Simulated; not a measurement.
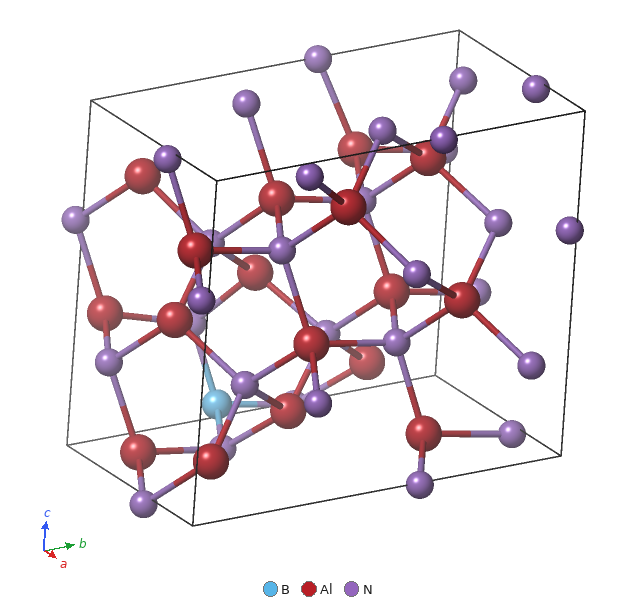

A ball-and-stick rendering, viewed slightly off an axis. The lines enclose the simulation cell; boundary atoms appear with their images.

What is this?

Its composition is Al$_{17}$BN$_{18}$. Its lattice is rhombohedral (trigonal R), its space group R3m (No. 160). Counting shared atoms by their share gives 17 Al, 1 B, 18 N, or 36 atoms. The coordination shell of B holds four N in a tetrahedral arrangement. The coordination shell of Al holds four N in a tetrahedral arrangement. The numbers of neighbours within bonding distance are N 4. The bonds build a three-dimensional framework.

It goes back to a structure listed in the Materials Project, repeated into a supercell with a point defect put in. The atoms were relaxed in a fixed cell with the program, DFT PBEsol, scalar-relativistic, plane waves, PAW.

The PBEsol relaxation behind this (36 atoms in its input) took 15 s on 8 threads of Arm Neoverse V1, with a peak memory of 0.73 GiB. The host was shared with other jobs. The program was a development build.
